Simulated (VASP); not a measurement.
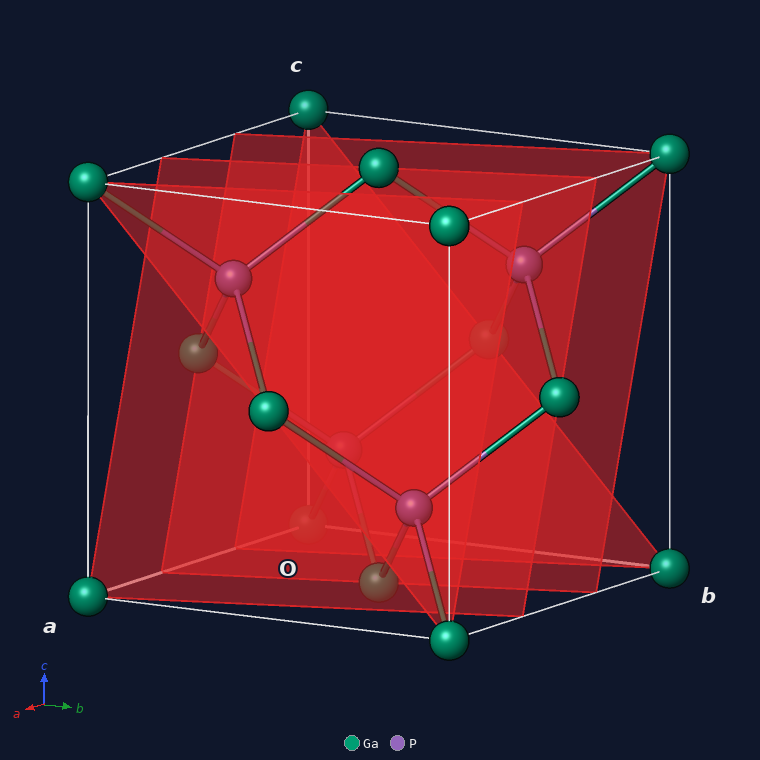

Every member of one family of equally spaced planes, hx + ky + lz = a whole number, that cuts the unit cell is shaded (one member passes through the origin O, touching the cell only at an edge or corner). Crystal: GaP, the geometry relaxed with VASP Kohn-Sham DFT of a periodic cell, B3LYP, VASP PAW PBE potentials, recommended (VASP 6.6.1). Geometry calculated from the standardised cell; symmetry tolerance 0.002 Å.

a = 5.538 Å, b = 5.538 Å, c = 5.538 Å, α = 90.00°, β = 90.00°, γ = 90.00°.

Question: Which (hkl) family is drawn?

Answer: (3 1 1); the opposite sign names the same planes. The member next to the origin meets the axes a at 1/3, b at 1, c at 1.

Question: What is the spacing?

Answer: d = 1.670 Å.

Question: Which atoms of the cell lie in these planes (within 0.03 Å)?

Answer: all 4 Ga.

Run time: the B3LYP cell relaxation behind this (2 atoms in its input) took 6.9 min (wall time) on one MPI rank of Intel Xeon 6975P-C (Granite Rapids). Command: `mpirun -np 1 vasp_std > vasp.out`. The host was shared, so the time is rough.
